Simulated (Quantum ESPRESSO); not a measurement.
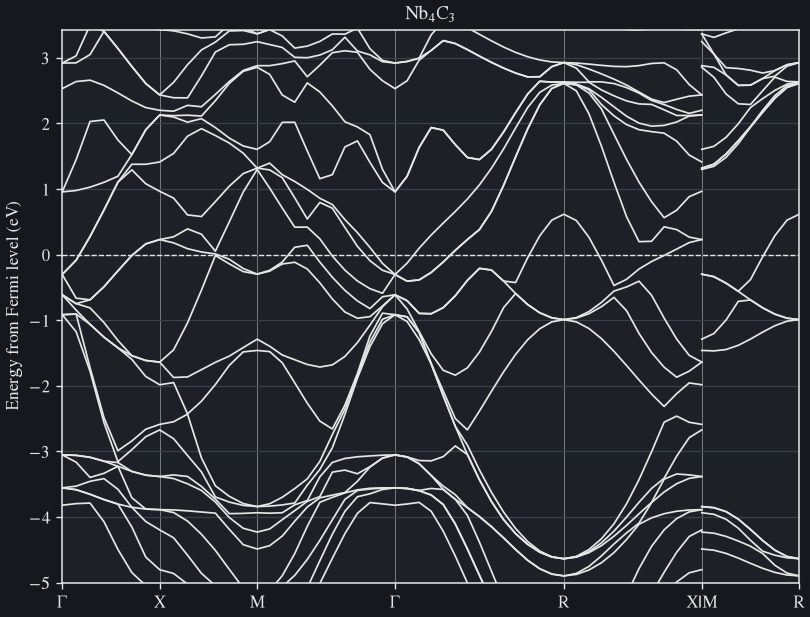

What does this figure show?

Band structure of Nb4C3, space group Pm-3m (No. 221), 7 atoms in the cell (cubic a = 4.471 Å). Method: PBEsol, GBRV 1.5 PBEsol, no spin polarisation, no spin-orbit coupling, 6×6×6 k mesh, 612 eV cutoff, Fermi-Dirac smearing of 0.05 eV (Quantum ESPRESSO 7.5). Energies are counted from the Fermi level.

A metal: bands cross the Fermi level along this path. At Γ the nearest levels lie 0.30 eV below and 0.96 eV above the Fermi level.

The cell is at −11 GPa in this functional. The cell comes from a database of computed structures, and whether it is the stable form of this composition wasn't checked. Bands are joined in order of energy, so crossings between the computed points show as kinks or gaps.

Time and hardware: the PBEsol band structure behind this (7 atoms in its input) needed 1.8 min (wall time) on 2 MPI ranks of Arm Neoverse V2. The host was shared, so the time is rough.
